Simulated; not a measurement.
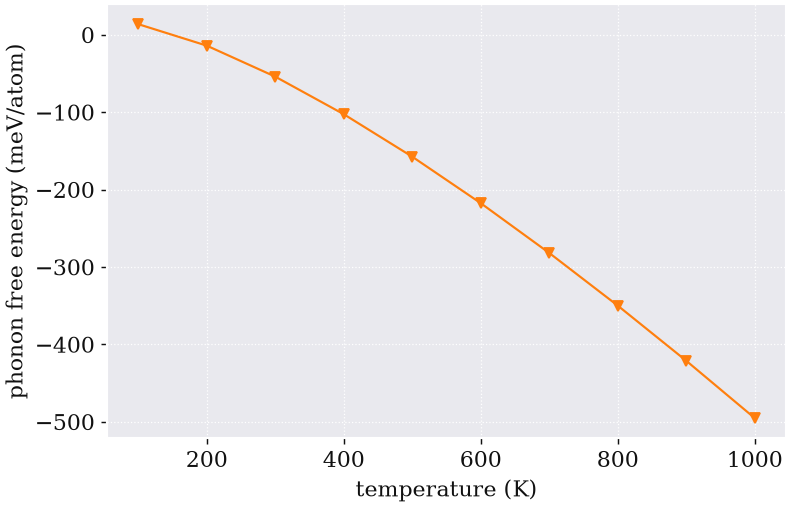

Plotted: phonon free energy against temperature for CdSe, space group P6_3mc (No. 186).

Structure:
```cif
data_structure
_symmetry_space_group_name_H-M 'P 1'
_symmetry_Int_Tables_number 1
_cell_length_a 4.3026
_cell_length_b 4.3026
_cell_length_c 7.0226
_cell_angle_alpha 90.000
_cell_angle_beta 90.000
_cell_angle_gamma 120.000
_cell_volume 112.59
loop_
_atom_site_label
_atom_site_type_symbol
_atom_site_fract_x
_atom_site_fract_y
_atom_site_fract_z
_atom_site_occupancy
Cd1 Cd 0.66667 0.33333 0.99965 1
Cd2 Cd 0.33333 0.66667 0.49965 1
Se1 Se 0.66667 0.33333 0.37535 1
Se2 Se 0.33333 0.66667 0.87535 1
```

Computed with an electronic-structure code: plane-wave density functional theory, PAW datasets, Gaussian smearing 0.05 eV: harmonic lattice thermodynamics at fixed volume from displacements in the supercell given. Level: PBEsol, no spin polarisation.

```
            setting      value
            PAW set     soft_2
        wave cutoff     420 eV
k mesh of unit cell      6×6×4
          supercell  (2, 2, 1)
```

Tabulate the plotted points.

| temperature (K) | phonon free energy (meV/atom) |
| --- | --- |
| 100 | 14 |
| 200 | −14 |
| 300 | −54 |
| 400 | −102 |
| 500 | −157 |
| 600 | −217 |
| 700 | −282 |
| 800 | −350 |
| 900 | −421 |
| 1000 | −495 |

Run time: the PBEsol phonon run behind this took 3.4 min on 4 threads of Arm Neoverse N1, with a peak memory of 2.1 GiB. Launch command: `dft run input.yaml --threads 4 --pin off --max-ram 7168MiB --backend cpu --events-out ev --progress --plain --runs-dir out`. The host was shared with other jobs. The program was a development build.
